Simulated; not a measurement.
## Geometry relaxation, with input and output: CdS (part 3 of 3)

CdS (slab, 16 atoms in the cell); DFT PBE+D3(BJ), scalar-relativistic, plane waves, PAW, no spin polarisation; cutoff 420 eV, 2×2×1 k-mesh, Gaussian smearing of 0.05 eV. The structure derives from an entry of the Crystallography Open Database. The input holds or restrains some coordinates. It belongs to a series of runs on one base structure; here: clean slab, lower planes held.

Geometry of the input (Å; fractional positions):
```
8.2751  0.0000  0.0000
-4.1375  7.1664  0.0000
0.0000  0.0000  20.2229
S  0.5000  0.0000  0.3956
S  0.5000  0.5000  0.3956
S  0.0000  0.0000  0.3956
S  -0.0000  0.5000  0.3956
Cd 0.1667  0.8333  0.4374
Cd 0.1667  0.3333  0.4374
Cd 0.6667  0.8333  0.4374
Cd 0.6667  0.3333  0.4374
S  0.6667  0.8333  0.5626
S  0.6667  0.3333  0.5626
S  0.1667  0.8333  0.5626
S  0.1667  0.3333  0.5626
Cd 0.3333  0.6667  0.6044
Cd 0.3333  0.1667  0.6044
Cd 0.8333  0.6667  0.6044
Cd 0.8333  0.1667  0.6044
```

### Output, continued
```
--- Relaxed structure (10 steps of the walk, 10 accepted, 0 SCFs on fresh bases) ---
  F+E_penalty+E_count = -73261.98785399 eV   max|allowed force component| = 1.642e-2 eV/Å
  atoms:
    - { symbol: S, position: [0.5000000000000001, -3.469446951953615e-18, 0.3955919191000001] }
    - { symbol: S, position: [0.5000000000000001, 0.5000000000000001, 0.3955919191000001] }
    - { symbol: S, position: [-8.09537622176363e-18, -3.469446951953615e-18, 0.3955919191000001] }
    - { symbol: S, position: [0.0, 0.5000000000000001, 0.3955919191000001] }
    - { symbol: Cd, position: [0.16666666666666669, 0.8333333333333336, 0.43735515150000004] }
    - { symbol: Cd, position: [0.16666666666666666, 0.3333333333333334, 0.43735515150000004] }
    - { symbol: Cd, position: [0.6666666666666669, 0.8333333333333336, 0.43735515150000004] }
    - { symbol: Cd, position: [0.6666666666666669, 0.3333333333333334, 0.43735515150000004] }
    - { symbol: S, position: [0.6666666666666669, 0.8333333333333336, 0.5783400073993356] }
    - { symbol: S, position: [0.6666666666666669, 0.3333333333333334, 0.5783400073993356] }
    - { symbol: S, position: [0.16666666666666669, 0.8333333333333336, 0.5783400073993356] }
    - { symbol: S, position: [0.16666666666666666, 0.3333333333333334, 0.5783400073993356] }
    - { symbol: Cd, position: [0.3333333333333334, 0.6666666666666667, 0.5461915985911302] }
    - { symbol: Cd, position: [0.3333333333333335, 0.16666666666666669, 0.5461915985911302] }
    - { symbol: Cd, position: [0.8333333333333333, 0.6666666666666667, 0.5461915985911302] }
    - { symbol: Cd, position: [0.8333333333333333, 0.16666666666666669, 0.5461915985911302] }
```

### Trajectory as extended XYZ (Å, eV, eV/Å), 7 of the 10 frames kept, from step=1 to step=10
```
16
Lattice="8.2751 0.0000 0.0000 -4.1375 7.1664 0.0000 0.0000 0.0000 20.2229" Properties=species:S:1:pos:R:3:forces:R:3 step=1 energy=-73260.11934
S     4.1375    0.0000    8.0000    0.0000   0.0000   0.5841
S     2.0688    3.5832    8.0000    0.0000   0.0000   0.5841
S     0.0000    0.0000    8.0000    0.0000   0.0000   0.5841
S    -2.0688    3.5832    8.0000    0.0000   0.0000   0.5841
Cd   -2.0688    5.9720    8.8446    0.0000   0.0000  -1.2070
Cd    0.0000    2.3888    8.8446    0.0000   0.0000  -1.2070
Cd    2.0688    5.9720    8.8446    0.0000   0.0000  -1.2070
Cd    4.1375    2.3888    8.8446    0.0000   0.0000  -1.2070
S     2.0688    5.9720   11.3783    0.0000   0.0000   1.3404
S     4.1375    2.3888   11.3783    0.0000   0.0000   1.3404
S    -2.0688    5.9720   11.3783    0.0000   0.0000   1.3404
S     0.0000    2.3888   11.3783    0.0000   0.0000   1.3404
Cd    0.0000    4.7776   12.2229    0.0000   0.0000  -0.7174
Cd    2.0688    1.1944   12.2229    0.0000   0.0000  -0.7174
Cd    4.1375    4.7776   12.2229    0.0000   0.0000  -0.7174
Cd    6.2063    1.1944   12.2229    0.0000   0.0000  -0.7174
16
Lattice="8.2751 0.0000 0.0000 -4.1375 7.1664 0.0000 0.0000 0.0000 20.2229" Properties=species:S:1:pos:R:3:forces:R:3 step=3 energy=-73261.14364
S     4.1375    0.0000    8.0000    0.0000   0.0000   0.7316
S     2.0688    3.5832    8.0000    0.0000   0.0000   0.7316
S     0.0000    0.0000    8.0000    0.0000   0.0000   0.7316
S    -2.0688    3.5832    8.0000    0.0000   0.0000   0.7316
Cd   -2.0688    5.9720    8.8446    0.0000   0.0000  -0.7406
Cd    0.0000    2.3888    8.8446    0.0000   0.0000  -0.7406
Cd    2.0688    5.9720    8.8446    0.0000   0.0000  -0.7406
Cd    4.1375    2.3888    8.8446    0.0000   0.0000  -0.7406
S     2.0688    5.9720   11.6496    0.0000   0.0000   0.1551
S     4.1375    2.3888   11.6496    0.0000   0.0000   0.1551
S    -2.0688    5.9720   11.6496    0.0000   0.0000   0.1551
S     0.0000    2.3888   11.6496    0.0000   0.0000   0.1551
Cd    0.0000    4.7776   12.0203    0.0000   0.0000  -0.1461
Cd    2.0688    1.1944   12.0203    0.0000   0.0000  -0.1461
Cd    4.1375    4.7776   12.0203    0.0000   0.0000  -0.1461
Cd    6.2063    1.1944   12.0203    0.0000   0.0000  -0.1461
16
Lattice="8.2751 0.0000 0.0000 -4.1375 7.1664 0.0000 0.0000 0.0000 20.2229" Properties=species:S:1:pos:R:3:forces:R:3 step=4 energy=-73261.23609
S     4.1375    0.0000    8.0000    0.0000   0.0000   0.7532
S     2.0688    3.5832    8.0000    0.0000   0.0000   0.7532
S     0.0000    0.0000    8.0000    0.0000   0.0000   0.7532
S    -2.0688    3.5832    8.0000    0.0000   0.0000   0.7532
Cd   -2.0688    5.9720    8.8446    0.0000   0.0000  -0.7606
Cd    0.0000    2.3888    8.8446    0.0000   0.0000  -0.7606
Cd    2.0688    5.9720    8.8446    0.0000   0.0000  -0.7606
Cd    4.1375    2.3888    8.8446    0.0000   0.0000  -0.7606
S     2.0688    5.9720   11.6655    0.0000   0.0000   0.1154
S     4.1375    2.3888   11.6655    0.0000   0.0000   0.1154
S    -2.0688    5.9720   11.6655    0.0000   0.0000   0.1154
S     0.0000    2.3888   11.6655    0.0000   0.0000   0.1154
Cd    0.0000    4.7776   11.8332    0.0000   0.0000  -0.1082
Cd    2.0688    1.1944   11.8332    0.0000   0.0000  -0.1082
Cd    4.1375    4.7776   11.8332    0.0000   0.0000  -0.1082
Cd    6.2063    1.1944   11.8332    0.0000   0.0000  -0.1082
16
Lattice="8.2751 0.0000 0.0000 -4.1375 7.1664 0.0000 0.0000 0.0000 20.2229" Properties=species:S:1:pos:R:3:forces:R:3 step=5 energy=-73261.41336
S     4.1375    0.0000    8.0000    0.0000   0.0000   0.8363
S     2.0688    3.5832    8.0000    0.0000   0.0000   0.8363
S     0.0000    0.0000    8.0000    0.0000   0.0000   0.8363
S    -2.0688    3.5832    8.0000    0.0000   0.0000   0.8363
Cd   -2.0688    5.9720    8.8446    0.0000   0.0000  -0.7491
Cd    0.0000    2.3888    8.8446    0.0000   0.0000  -0.7491
Cd    2.0688    5.9720    8.8446    0.0000   0.0000  -0.7491
Cd    4.1375    2.3888    8.8446    0.0000   0.0000  -0.7491
S     2.0688    5.9720   11.7408    0.0000   0.0000   0.1795
S     4.1375    2.3888   11.7408    0.0000   0.0000   0.1795
S    -2.0688    5.9720   11.7408    0.0000   0.0000   0.1795
S     0.0000    2.3888   11.7408    0.0000   0.0000   0.1795
Cd    0.0000    4.7776   11.6382    0.0000   0.0000  -0.2667
Cd    2.0688    1.1944   11.6382    0.0000   0.0000  -0.2667
Cd    4.1375    4.7776   11.6382    0.0000   0.0000  -0.2667
Cd    6.2063    1.1944   11.6382    0.0000   0.0000  -0.2667
16
Lattice="8.2751 0.0000 0.0000 -4.1375 7.1664 0.0000 0.0000 0.0000 20.2229" Properties=species:S:1:pos:R:3:forces:R:3 step=7 energy=-73261.86425
S     4.1375    0.0000    8.0000    0.0000   0.0000   0.7557
S     2.0688    3.5832    8.0000    0.0000   0.0000   0.7557
S     0.0000    0.0000    8.0000    0.0000   0.0000   0.7557
S    -2.0688    3.5832    8.0000    0.0000   0.0000   0.7557
Cd   -2.0688    5.9720    8.8446    0.0000   0.0000  -0.4713
Cd    0.0000    2.3888    8.8446    0.0000   0.0000  -0.4713
Cd    2.0688    5.9720    8.8446    0.0000   0.0000  -0.4713
Cd    4.1375    2.3888    8.8446    0.0000   0.0000  -0.4713
S     2.0688    5.9720   11.8894    0.0000   0.0000  -0.2784
S     4.1375    2.3888   11.8894    0.0000   0.0000  -0.2784
S    -2.0688    5.9720   11.8894    0.0000   0.0000  -0.2784
S     0.0000    2.3888   11.8894    0.0000   0.0000  -0.2784
Cd    0.0000    4.7776   11.2467    0.0000   0.0000  -0.0057
Cd    2.0688    1.1944   11.2467    0.0000   0.0000  -0.0057
Cd    4.1375    4.7776   11.2467    0.0000   0.0000  -0.0057
Cd    6.2063    1.1944   11.2467    0.0000   0.0000  -0.0057
16
Lattice="8.2751 0.0000 0.0000 -4.1375 7.1664 0.0000 0.0000 0.0000 20.2229" Properties=species:S:1:pos:R:3:forces:R:3 step=9 energy=-73261.98576
S     4.1375    0.0000    8.0000    0.0000   0.0000   0.6476
S     2.0688    3.5832    8.0000    0.0000   0.0000   0.6476
S     0.0000    0.0000    8.0000    0.0000   0.0000   0.6476
S    -2.0688    3.5832    8.0000    0.0000   0.0000   0.6476
Cd   -2.0688    5.9720    8.8446    0.0000   0.0000  -0.6435
Cd    0.0000    2.3888    8.8446    0.0000   0.0000  -0.6435
Cd    2.0688    5.9720    8.8446    0.0000   0.0000  -0.6435
Cd    4.1375    2.3888    8.8446    0.0000   0.0000  -0.6435
S     2.0688    5.9720   11.6977    0.0000   0.0000   0.0433
S     4.1375    2.3888   11.6977    0.0000   0.0000   0.0433
S    -2.0688    5.9720   11.6977    0.0000   0.0000   0.0433
S     0.0000    2.3888   11.6977    0.0000   0.0000   0.0433
Cd    0.0000    4.7776   11.0802    0.0000   0.0000  -0.0474
Cd    2.0688    1.1944   11.0802    0.0000   0.0000  -0.0474
Cd    4.1375    4.7776   11.0802    0.0000   0.0000  -0.0474
Cd    6.2063    1.1944   11.0802    0.0000   0.0000  -0.0474
16
Lattice="8.2751 0.0000 0.0000 -4.1375 7.1664 0.0000 0.0000 0.0000 20.2229" Properties=species:S:1:pos:R:3:forces:R:3 step=10 energy=-73261.98785
S     4.1375    0.0000    8.0000    0.0000   0.0000   0.6253
S     2.0688    3.5832    8.0000    0.0000   0.0000   0.6253
S     0.0000    0.0000    8.0000    0.0000   0.0000   0.6253
S    -2.0688    3.5832    8.0000    0.0000   0.0000   0.6253
Cd   -2.0688    5.9720    8.8446    0.0000   0.0000  -0.6306
Cd    0.0000    2.3888    8.8446    0.0000   0.0000  -0.6306
Cd    2.0688    5.9720    8.8446    0.0000   0.0000  -0.6306
Cd    4.1375    2.3888    8.8446    0.0000   0.0000  -0.6306
S     2.0688    5.9720   11.6957    0.0000   0.0000  -0.0111
S     4.1375    2.3888   11.6957    0.0000   0.0000  -0.0111
S    -2.0688    5.9720   11.6957    0.0000   0.0000  -0.0111
S     0.0000    2.3888   11.6957    0.0000   0.0000  -0.0111
Cd    0.0000    4.7776   11.0456    0.0000   0.0000   0.0164
Cd    2.0688    1.1944   11.0456    0.0000   0.0000   0.0164
Cd    4.1375    4.7776   11.0456    0.0000   0.0000   0.0164
Cd    6.2063    1.1944   11.0456    0.0000   0.0000   0.0164
```

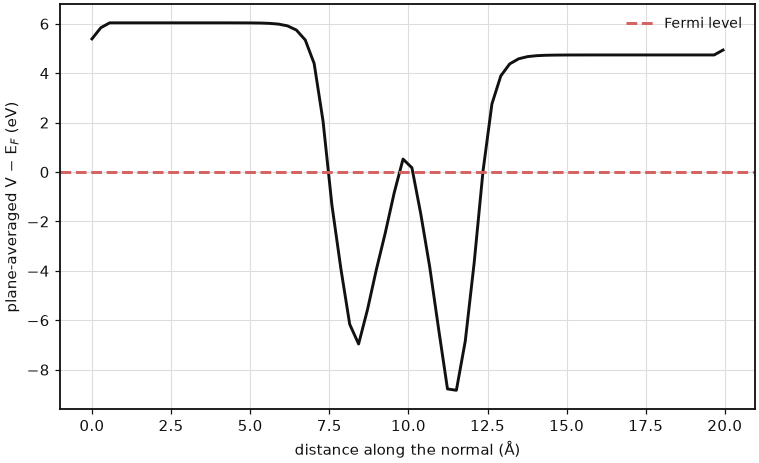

**Figure 1.** Plane average of the electrostatic potential energy of an electron across the cell, from the Fermi level. The vacuum level lies 4.74 eV above the Fermi level on the upper side and 6.04 eV on the lower.

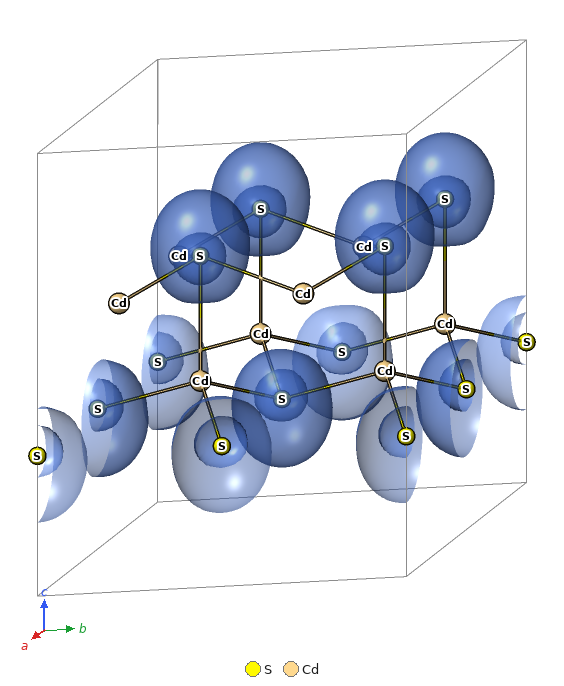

**Figure 2.** Isosurface of the electron localisation function at 0.75 (blue), seen slightly off an axis. Only the valence region is drawn (cores and ρ < 0.01 e/Å³ removed). Sticks mark near contacts. Counts are for one cell; the picture repeats the cell along the surface. Profiles from the grid: Cd–S (2.48 Å): the ELF is about 0.35 at the midpoint. Cd–S (2.53 Å): the ELF is about 0.35 at the midpoint. The plotted fields are those of the smooth pseudo-waves, so they aren't physical inside the PAW spheres.

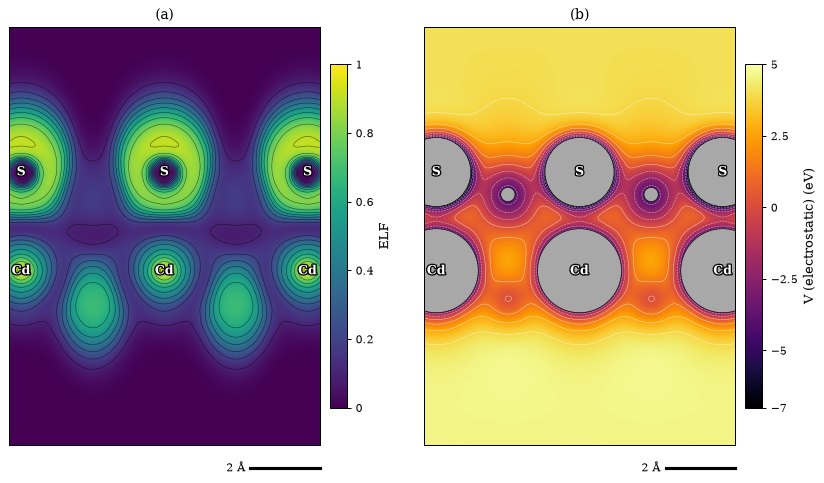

**Figure 3.** (a) electron localisation function; (b) electrostatic potential energy of an electron on the (010) plane of the calculation cell, a cut from vacuum to vacuum. Grey discs, where drawn, cover atomic cores. The plane passes through Cd and S nuclei. Cd–S (2.85 Å): the ELF peaks at about 0.80 in the valence shell of S, 0.9 Å from its nucleus, and drops to about 0.10 between the two atoms. The strong features right at Cd lie inside the PAW spheres (semicore, d or f shells) and say nothing about bonding.

### Summary

| quantity | value |
| --- | --- |
| outcome | converged under the restraints of the input |
| electrons treated | 208 |
| free energy | −73261.9879 eV |
| vacuum level above the Fermi level, top face | 4.74 eV |
| vacuum level above the Fermi level, bottom face | 6.04 eV |
| Fermi energy | −1.051 eV |
| gap on the k-point mesh | 1.05 eV |
| final volume | 1199.27 Å³ |
| vacuum level above the Fermi level (upper face) | 4.74 eV |
| largest force (length of the vector) at the end, held atoms and coordinates included | 0.631 eV/Å |
| wall time | 57 s (CPU time 3.6 min) |
| peak memory | 1.7 GiB |

Hardware used: 4 threads of Arm Neoverse V1. The host was shared, and the program was a development build.
